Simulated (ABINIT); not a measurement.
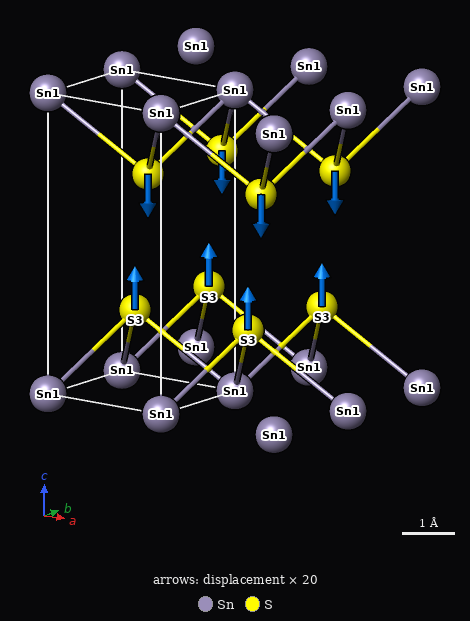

A relaxation of solid SnS$_{2}$ (set up in P-3m1). The starting structure is drawn; blue arrows show the displacements (the part carried along by the change of the cell is left out), magnified 20 times.

A ball-and-stick model of the cell of the calculation, repeated 2 × 2 × 1 with one cell outlined, seen slightly off an axis.

The run lets cell and atoms move.

These are results of ABINIT, Kohn-Sham DFT of a periodic cell, LDA, PseudoDojo NC SR LDA v0.4.1 standard, not measurements.

Input file:
```
pp_dirpath "./"
pseudos "Sn.upf, S.upf"

acell 3.639 3.639 5.868 Angstrom
rprim
     1.0000000000     0.0000000000     0.0000000000
    -0.5000000000     0.8660254038     0.0000000000
     0.0000000000     0.0000000000     1.0000000000
ntypat 2
znucl 50 16
natom 3
typat 1 2 2
chkprim 0
chksymtnons 0
tolsym 1.0e-6
xred
            0.0            0.0            0.0
            2/3            1/3            3/4
            1/3            2/3            1/4

ecut 36.0
ecutsm 0.5

kptopt 1
ngkpt 6 6 4
nshiftk 1
shiftk 0.0 0.0 0.0

ixc 7

nband 17
occopt 3
tsmear 0.00183747

nstep 80
tolvrs 1.0e-12

iomode 3
prteig 0
prtebands 0
prtwf 0
prtden 0

ionmov 2
optcell 2
ntime 50
tolmxf 2.0e-5
dilatmx 1.08
```

Run as
```bash
mpirun --bind-to none -np 4 abinit run.abi > log 2>&1
```

> What happened in the run?

After 12 geometry steps the energy has fallen by 1.8 meV per atom. Largest force component: 0.016 eV/Å at the start, under 0.0001 eV/Å at the end. Pressure: −0.52 GPa at the start and 0.00 GPa at the end. The largest moves relative to the cell, 0.045 Å, are those of S atoms. Sn stays in place. Cell: a = b 3.639 → 3.637 Å (−0.1 %), c 5.868 → 5.685 Å (−3.1 %). Volume −3.2 %. The space group stays P-3m1 (No. 164). The run took 5.4 min on 4 threads of Arm Neoverse V1, on a shared host, peak memory 0.4 GiB.
